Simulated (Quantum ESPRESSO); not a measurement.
# Run report: ErB$_{2}$, band-structure run (part 1 of 3)

- system: ErB$_{2}$ (P6/mmm, 3 atoms in the cell)
- method: Kohn-Sham DFT of a periodic cell, PBEsol, SSSP 1.3 efficiency PBE, spin-polarised (Quantum ESPRESSO 7.5)

The structure derives from an entry of the Crystallography Open Database.

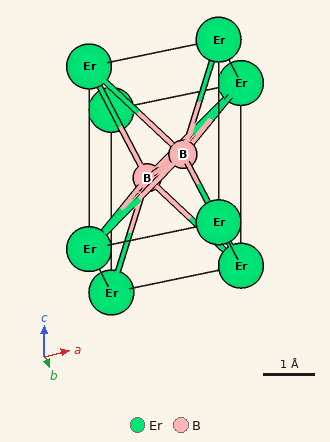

Fig. 1: The structure (ball-and-stick view of the cell of the calculation, seen at an oblique angle). An atom can appear more than once, as a periodic image. Near neighbours in the periodic cell (some may lie outside the picture): Er has 12 B at 2.68 Å; B has 3 B at 1.89 Å and 6 Er at 2.68 Å.

Input
```
&CONTROL
  calculation = 'scf'
  prefix = 'pwscf'
  outdir = './tmp'
  pseudo_dir = './pseudo'
  tprnfor = .true.
  tstress = .true.
  disk_io = 'low'
/
&SYSTEM
  ibrav = 0
  celldm(1) = 8
  nat = 3
  ntyp = 2
  ecutwfc = 55
  ecutrho = 440
  nbnd = 24
  input_dft = 'pbesol'
  occupations = 'smearing'
  smearing = 'fd'
  degauss = 0.00367493
  nspin = 2
  starting_magnetization(1) = 0.1364
  starting_magnetization(2) = 0
/
&ELECTRONS
  conv_thr = 6d-10
  electron_maxstep = 120
  mixing_beta = 0.3
/
ATOMIC_SPECIES
Er   167.2590 Er.paw.z_22.atompaw.wentzcovitch.v1.2.upf
B     10.8100 b_pbe_v1.4.uspp.F.UPF
CELL_PARAMETERS alat
  0.7747877110966   0.0000000000000   0.0000000000000
 -0.3873938555483   0.6709858403466   0.0000000000000
  0.0000000000000   0.0000000000000   0.8952577515415
ATOMIC_POSITIONS crystal
Er     0.0000000000    0.0000000000    0.0000000000
B      0.6666666667    0.3333333333    0.5000000000
B      0.3333333333    0.6666666667    0.5000000000
K_POINTS automatic
9 9 7 0 0 0
```

File bands.in
```
&CONTROL
  calculation = 'bands'
  prefix = 'pwscf'
  outdir = './tmp'
  pseudo_dir = './pseudo'
  disk_io = 'low'
  verbosity = 'high'
/
&SYSTEM
  ibrav = 0
  celldm(1) = 8
  nat = 3
  ntyp = 2
  ecutwfc = 55
  ecutrho = 440
  nbnd = 24
  input_dft = 'pbesol'
  occupations = 'smearing'
  smearing = 'fd'
  degauss = 0.00367493
  nspin = 2
  starting_magnetization(1) = 0.1364
  starting_magnetization(2) = 0
/
&ELECTRONS
  conv_thr = 1d-08
  electron_maxstep = 120
  mixing_beta = 0.3
  diago_full_acc = .true.
  startingwfc = 'random'
/
ATOMIC_SPECIES
Er   167.2590 Er.paw.z_22.atompaw.wentzcovitch.v1.2.upf
B     10.8100 b_pbe_v1.4.uspp.F.UPF
CELL_PARAMETERS alat
  0.7747877110966   0.0000000000000   0.0000000000000
 -0.3873938555483   0.6709858403466   0.0000000000000
  0.0000000000000   0.0000000000000   0.8952577515415
ATOMIC_POSITIONS crystal
Er     0.0000000000    0.0000000000    0.0000000000
B      0.6666666667    0.3333333333    0.5000000000
B      0.3333333333    0.6666666667    0.5000000000
K_POINTS crystal
60
 0.0000000000  0.0000000000  0.0000000000 1
 0.0714285714  0.0000000000  0.0000000000 1
 0.1428571429  0.0000000000  0.0000000000 1
 0.2142857143  0.0000000000  0.0000000000 1
 0.2857142857  0.0000000000  0.0000000000 1
 0.3571428571  0.0000000000  0.0000000000 1
 0.4285714286  0.0000000000  0.0000000000 1
 0.5000000000  0.0000000000  0.0000000000 1
 0.4583333333  0.0833333333  0.0000000000 1
 0.4166666667  0.1666666667  0.0000000000 1
 0.3750000000  0.2500000000  0.0000000000 1
 0.3333333333  0.3333333333  0.0000000000 1
 0.2916666667  0.2916666667  0.0000000000 1
 0.2500000000  0.2500000000  0.0000000000 1
 0.2083333333  0.2083333333  0.0000000000 1
 0.1666666667  0.1666666667  0.0000000000 1
 0.1250000000  0.1250000000  0.0000000000 1
 0.0833333333  0.0833333333  0.0000000000 1
 0.0416666667  0.0416666667  0.0000000000 1
 0.0000000000  0.0000000000  0.0000000000 1
 0.0000000000  0.0000000000  0.1000000000 1
 0.0000000000  0.0000000000  0.2000000000 1
 0.0000000000  0.0000000000  0.3000000000 1
 0.0000000000  0.0000000000  0.4000000000 1
 0.0000000000  0.0000000000  0.5000000000 1
 0.0625000000  0.0000000000  0.5000000000 1
 0.1250000000  0.0000000000  0.5000000000 1
 0.1875000000  0.0000000000  0.5000000000 1
 0.2500000000  0.0000000000  0.5000000000 1
 0.3125000000  0.0000000000  0.5000000000 1
 0.3750000000  0.0000000000  0.5000000000 1
 0.4375000000  0.0000000000  0.5000000000 1
 0.5000000000  0.0000000000  0.5000000000 1
 0.4583333333  0.0833333333  0.5000000000 1
 0.4166666667  0.1666666667  0.5000000000 1
 0.3750000000  0.2500000000  0.5000000000 1
 0.3333333333  0.3333333333  0.5000000000 1
 0.2962962963  0.2962962963  0.5000000000 1
 0.2592592593  0.2592592593  0.5000000000 1
 0.2222222222  0.2222222222  0.5000000000 1
 0.1851851852  0.1851851852  0.5000000000 1
 0.1481481481  0.1481481481  0.5000000000 1
 0.1111111111  0.1111111111  0.5000000000 1
 0.0740740741  0.0740740741  0.5000000000 1
 0.0370370370  0.0370370370  0.5000000000 1
 0.0000000000  0.0000000000  0.5000000000 1
 0.5000000000  0.0000000000  0.5000000000 1
 0.5000000000  0.0000000000  0.4166666667 1
 0.5000000000  0.0000000000  0.3333333333 1
 0.5000000000  0.0000000000  0.2500000000 1
 0.5000000000  0.0000000000  0.1666666667 1
 0.5000000000  0.0000000000  0.0833333333 1
 0.5000000000  0.0000000000  0.0000000000 1
 0.3333333333  0.3333333333  0.0000000000 1
 0.3333333333  0.3333333333  0.0833333333 1
 0.3333333333  0.3333333333  0.1666666667 1
 0.3333333333  0.3333333333  0.2500000000 1
 0.3333333333  0.3333333333  0.3333333333 1
 0.3333333333  0.3333333333  0.4166666667 1
 0.3333333333  0.3333333333  0.5000000000 1
```

Command:
```bash
OMP_NUM_THREADS=1 mpirun -n 2 pw.x -nk 2 -in pw.in > pw.out
OMP_NUM_THREADS=1 mpirun -n 2 pw.x -nk 2 -in bands.in > bands.out
```

What the program printed
```
This program is part of the open-source Quantum ESPRESSO suite
     for quantum simulation of materials; please cite
         "P. Giannozzi et al., J. Phys.:Condens. Matter 21 395502 (2009);
         "P. Giannozzi et al., J. Phys.:Condens. Matter 29 465901 (2017);
         "P. Giannozzi et al., J. Chem. Phys. 152 154105 (2020);
          URL
     in publications or presentations arising from this work. More details at

     file Er.paw.z_22.atompaw.wentzcovitch.v1.2.upf: wavefunction(s)  6S 0P 5D 0D 4F 0F renormalized

     IMPORTANT: XC functional enforced from input :
     Exchange-correlation= PBESOL
                           (   1   4  10   8   0   0   0)
     Any further DFT definition will be discarded
     Please, verify this is what you really want

     Message from routine setup:
     using ibrav=0 with symmetry is DISCOURAGED, use correct ibrav instead

     K-points division:     npool     =       2
     Subspace diagonalization in iterative solution of the eigenvalue problem:
     a serial algorithm will be used

     G-vector sticks info
     --------------------
     sticks:   dense  smooth     PW     G-vecs:    dense   smooth      PW
     Sum        1159     583    169                37193    13191    2227

     Using Slab Decomposition

     bravais-lattice index     =            0
     lattice parameter (alat)  =       8.0000  a.u.
     unit-cell volume          =     238.2946 (a.u.)^3
     number of atoms/cell      =            3
     number of atomic types    =            2
     number of electrons       =        28.00
     number of Kohn-Sham states=           24
     kinetic-energy cutoff     =      55.0000  Ry
     charge density cutoff     =     440.0000  Ry
     scf convergence threshold =      6.0E-10
     mixing beta               =       0.3000
     number of iterations used =            8  plain     mixing
     Exchange-correlation= PBESOL
                           (   1   4  10   8   0   0   0)

     celldm(1)=   8.000000  celldm(2)=   0.000000  celldm(3)=   0.000000
     celldm(4)=   0.000000  celldm(5)=   0.000000  celldm(6)=   0.000000

     crystal axes: (cart. coord. in units of alat)
               a(1) = (   0.774788   0.000000   0.000000 )
               a(2) = (  -0.387394   0.670986   0.000000 )
               a(3) = (   0.000000   0.000000   0.895258 )

     reciprocal axes: (cart. coord. in units 2 pi/alat)
               b(1) = (  1.290676  0.745172 -0.000000 )
               b(2) = (  0.000000  1.490344  0.000000 )
               b(3) = (  0.000000 -0.000000  1.116997 )

     PseudoPot. # 1 for Er read from file:
     Er.paw.z_22.atompaw.wentzcovitch.v1.2.upf
     Pseudo is Projector augmented-wave + core cor, Zval = 22.0
     Generated using ATOMPAW code
     Shape of augmentation charge: BESSEL
     Using radial grid of 1114 points,  8 beta functions with:
                l(1) =   0
                l(2) =   0
                l(3) =   1
                l(4) =   1
                l(5) =   2
                l(6) =   2
                l(7) =   3
                l(8) =   3
     Q(r) pseudized with 0 coefficients

     PseudoPot. # 2 for B  read from file:
     b_pbe_v1.4.uspp.F.UPF
     Pseudo is Ultrasoft + core correction, Zval =  3.0
     Generated by new atomic code, or converted to UPF format
     Using radial grid of  781 points,  4 beta functions with:
                l(1) =   0
                l(2) =   0
                l(3) =   1
                l(4) =   1
     Q(r) pseudized with  8 coefficients,  rinner =    1.100   1.100   1.100

     atomic species   valence    mass     pseudopotential
     Er               22.00   167.25900     Er( 1.00)
     B                 3.00    10.81000     B ( 1.00)

     Starting magnetic structure
     atomic species   magnetization
     Er              0.136
     B               0.000

     24 Sym. Ops., with inversion, found

   Cartesian axes

     site n.     atom                  positions (alat units)
         1        Er     tau(   1) = (   0.0000000   0.0000000   0.0000000  )
         2        B      tau(   2) = (   0.3873939   0.2236619   0.4476289  )
         3        B      tau(   3) = (  -0.0000000   0.4473239   0.4476289  )

     number of k points=    48  Fermi-Dirac smearing, width (Ry)=  0.0037
                       cart. coord. in units 2pi/alat
        k(    1) = (   0.0000000   0.0000000   0.0000000), wk =   0.0017637
        k(    2) = (   0.0000000   0.0000000   0.1595710), wk =   0.0035273
        k(    3) = (   0.0000000   0.0000000   0.3191419), wk =   0.0035273
        k(    4) = (   0.0000000   0.0000000   0.4787129), wk =   0.0035273
        k(    5) = (   0.0000000   0.1655938   0.0000000), wk =   0.0105820
        k(    6) = (   0.0000000   0.1655938   0.1595710), wk =   0.0211640
        k(    7) = (   0.0000000   0.1655938   0.3191419), wk =   0.0211640
        k(    8) = (   0.0000000   0.1655938   0.4787129), wk =   0.0211640
        k(    9) = (   0.0000000   0.3311876   0.0000000), wk =   0.0105820
        k(   10) = (   0.0000000   0.3311876   0.1595710), wk =   0.0211640
        k(   11) = (   0.0000000   0.3311876   0.3191419), wk =   0.0211640
        k(   12) = (   0.0000000   0.3311876   0.4787129), wk =   0.0211640
        k(   13) = (   0.0000000   0.4967815   0.0000000), wk =   0.0105820
        k(   14) = (   0.0000000   0.4967815   0.1595710), wk =   0.0211640
        k(   15) = (   0.0000000   0.4967815   0.3191419), wk =   0.0211640
        k(   16) = (   0.0000000   0.4967815   0.4787129), wk =   0.0211640
        k(   17) = (   0.0000000   0.6623753   0.0000000), wk =   0.0105820
        k(   18) = (   0.0000000   0.6623753   0.1595710), wk =   0.0211640
        k(   19) = (   0.0000000   0.6623753   0.3191419), wk =   0.0211640
        k(   20) = (   0.0000000   0.6623753   0.4787129), wk =   0.0211640
        k(   21) = (   0.1434085   0.2483907   0.0000000), wk =   0.0105820
        k(   22) = (   0.1434085   0.2483907   0.1595710), wk =   0.0211640
        k(   23) = (   0.1434085   0.2483907   0.3191419), wk =   0.0211640
        k(   24) = (   0.1434085   0.2483907   0.4787129), wk =   0.0211640
        k(   25) = (   0.1434085   0.4139846   0.0000000), wk =   0.0211640
        k(   26) = (   0.1434085   0.4139846   0.1595710), wk =   0.0423280
        k(   27) = (   0.1434085   0.4139846   0.3191419), wk =   0.0423280
        k(   28) = (   0.1434085   0.4139846   0.4787129), wk =   0.0423280
        k(   29) = (   0.1434085   0.5795784   0.0000000), wk =   0.0211640
        k(   30) = (   0.1434085   0.5795784   0.1595710), wk =   0.0423280
        k(   31) = (   0.1434085   0.5795784   0.3191419), wk =   0.0423280
        k(   32) = (   0.1434085   0.5795784   0.4787129), wk =   0.0423280
        k(   33) = (   0.1434085   0.7451722   0.0000000), wk =   0.0105820
        k(   34) = (   0.1434085   0.7451722   0.1595710), wk =   0.0211640
        k(   35) = (   0.1434085   0.7451722   0.3191419), wk =   0.0211640
        k(   36) = (   0.1434085   0.7451722   0.4787129), wk =   0.0211640
        k(   37) = (   0.2868169   0.4967815   0.0000000), wk =   0.0105820
        k(   38) = (   0.2868169   0.4967815   0.1595710), wk =   0.0211640
        k(   39) = (   0.2868169   0.4967815   0.3191419), wk =   0.0211640
        k(   40) = (   0.2868169   0.4967815   0.4787129), wk =   0.0211640
        k(   41) = (   0.2868169   0.6623753   0.0000000), wk =   0.0211640
        k(   42) = (   0.2868169   0.6623753   0.1595710), wk =   0.0423280
        k(   43) = (   0.2868169   0.6623753   0.3191419), wk =   0.0423280
        k(   44) = (   0.2868169   0.6623753   0.4787129), wk =   0.0423280
        k(   45) = (   0.4302254   0.7451722   0.0000000), wk =   0.0035273
        k(   46) = (   0.4302254   0.7451722   0.1595710), wk =   0.0070547
        k(   47) = (   0.4302254   0.7451722   0.3191419), wk =   0.0070547
        k(   48) = (   0.4302254   0.7451722   0.4787129), wk =   0.0070547

     Dense  grid:    37193 G-vectors     FFT dimensions: (  45,  45,  48)

     Smooth grid:    13191 G-vectors     FFT dimensions: (  30,  30,  36)

     Generating pointlists ...
     new r_m :   0.2610 (alat units)  2.0883 (a.u.) for type    1
     new r_m :   0.1845 (alat units)  1.4762 (a.u.) for type    2

     Initial potential from superposition of free atoms

     starting charge      27.9952, renormalised to      28.0000
     Starting wfcs are   40 randomized atomic wfcs
     Checking if some PAW data can be deallocated...

     Self-consistent Calculation

     iteration #  1     ecut=    55.00 Ry     beta= 0.30
     Davidson diagonalization with overlap
     ethr =  1.00E-02,  avg # of iterations =  2.5

     Threshold (ethr) on eigenvalues was too large:
     Diagonalizing with lowered threshold

     Davidson diagonalization with overlap
     ethr =  7.06E-04,  avg # of iterations =  1.7

     total energy              =    -890.37605730 Ry
     estimated scf accuracy    <       0.20423710 Ry

     total magnetization       =     2.95 Bohr mag/cell
     absolute magnetization    =     2.95 Bohr mag/cell

     iteration #  2     ecut=    55.00 Ry     beta= 0.30
     Davidson diagonalization with overlap
     ethr =  7.29E-04,  avg # of iterations =  2.3

     total energy              =    -890.21671320 Ry
     estimated scf accuracy    <       1.52300436 Ry

     total magnetization       =     1.36 Bohr mag/cell
     absolute magnetization    =     1.36 Bohr mag/cell

     iteration #  3     ecut=    55.00 Ry     beta= 0.30
     Davidson diagonalization with overlap
     ethr =  7.29E-04,  avg # of iterations =  2.0

     total energy              =    -890.40881597 Ry
     estimated scf accuracy    <       0.45395698 Ry

     total magnetization       =     3.36 Bohr mag/cell
     absolute magnetization    =     3.39 Bohr mag/cell

     iteration #  4     ecut=    55.00 Ry     beta= 0.30
     Davidson diagonalization with overlap
     ethr =  7.29E-04,  avg # of iterations =  1.1

     total energy              =    -890.41988670 Ry
     estimated scf accuracy    <       0.12963524 Ry

     total magnetization       =     3.11 Bohr mag/cell
     absolute magnetization    =     3.12 Bohr mag/cell

     iteration #  5     ecut=    55.00 Ry     beta= 0.30
     Davidson diagonalization with overlap
     ethr =  4.63E-04,  avg # of iterations =  1.2

     total energy              =    -890.42708877 Ry
     estimated scf accuracy    <       0.03266114 Ry

     total magnetization       =     2.90 Bohr mag/cell
     absolute magnetization    =     2.91 Bohr mag/cell

     iteration #  6     ecut=    55.00 Ry     beta= 0.30
     Davidson diagonalization with overlap
     ethr =  1.17E-04,  avg # of iterations =  2.0

     total energy              =    -890.43483447 Ry
     estimated scf accuracy    <       0.02327024 Ry

     total magnetization       =     2.57 Bohr mag/cell
     absolute magnetization    =     2.59 Bohr mag/cell

     iteration #  7     ecut=    55.00 Ry     beta= 0.30
     Davidson diagonalization with overlap
     ethr =  8.31E-05,  avg # of iterations =  1.1

     total energy              =    -890.44260415 Ry
     estimated scf accuracy    <       0.00870240 Ry

     total magnetization       =     2.79 Bohr mag/cell
     absolute magnetization    =     2.85 Bohr mag/cell

     iteration #  8     ecut=    55.00 Ry     beta= 0.30
     Davidson diagonalization with overlap
     ethr =  3.11E-05,  avg # of iterations =  1.4

     total energy              =    -890.44227291 Ry
     estimated scf accuracy    <       0.01313649 Ry

     total magnetization       =     2.81 Bohr mag/cell
     absolute magnetization    =     2.88 Bohr mag/cell

     iteration #  9     ecut=    55.00 Ry     beta= 0.30
     Davidson diagonalization with overlap
     ethr =  3.11E-05,  avg # of iterations =  1.6

     total energy              =    -890.44432569 Ry
     estimated scf accuracy    <       0.00005272 Ry

     total magnetization       =     2.70 Bohr mag/cell
     absolute magnetization    =     2.80 Bohr mag/cell

     iteration # 10     ecut=    55.00 Ry     beta= 0.30
     Davidson diagonalization with overlap
     c_bands:  1 eigenvalues not converged
     ethr =  1.88E-07,  avg # of iterations =  5.1

     total energy              =    -890.44420675 Ry
     estimated scf accuracy    <       0.00045628 Ry

     total magnetization       =     2.68 Bohr mag/cell
     absolute magnetization    =     2.78 Bohr mag/cell

     iteration # 11     ecut=    55.00 Ry     beta= 0.30
     Davidson diagonalization with overlap
     ethr =  1.88E-07,  avg # of iterations =  2.2

     total energy              =    -890.44427394 Ry
     estimated scf accuracy    <       0.00088626 Ry

     total magnetization       =     2.67 Bohr mag/cell
     absolute magnetization    =     2.77 Bohr mag/cell

     iteration # 12     ecut=    55.00 Ry     beta= 0.30
     Davidson diagonalization with overlap
     ethr =  1.88E-07,  avg # of iterations =  2.5
```

A run of the PBEsol band structure behind this (3 atoms in its input) took 68 s (wall time) on 2 MPI ranks of AMD EPYC 9R45 (Zen 5). The host was shared, so the time is rough.
